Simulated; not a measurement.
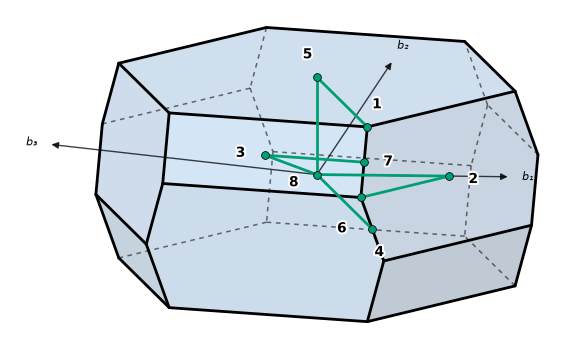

For Ti₂CN, the input geometry of an electronic-structure calculation (not necessarily at equilibrium): the first Brillouin zone of a rhombohedral lattice (hR; extended symbol hR1) is drawn with its special points numbered. The drawing is computed from the coordinates (standard cell, symmetry found to 0.002 Å).

a = 3.023 Å, b = 3.023 Å, c = 14.855 Å, α = 90.00°, β = 90.00°, γ = 120.00°.

Labels and path follow the convention of Hinuma et al. (2017), as computed by seekpath; the arrows show the directions of the reciprocal primitive vectors b₁, b₂, b₃, in which coordinates are given.

Question: Which special point is each number?

Answer:
| no. | label | coordinates |
| --- | --- | --- |
| 1 | H₂ | (0.813, 0.187, 1/2) |
| 2 | L | (1/2, 0, 0) |
| 3 | F | (1/2, 0, 1/2) |
| 4 | S₀ | (0.344, −0.344, 0) |
| 5 | T | (1/2, 1/2, 1/2) |
| 6 | H₀ | (1/2, −0.187, 0.187) |
| 7 | S₂ | (0.656, 0, 0.344) |
| 8 | Γ | (0, 0, 0) |

Timing: the r2SCAN single point behind this (4 atoms in its input) needed 4.2 min of wall time on one thread of Arm Neoverse V1. The host was shared, and the program was a development build.
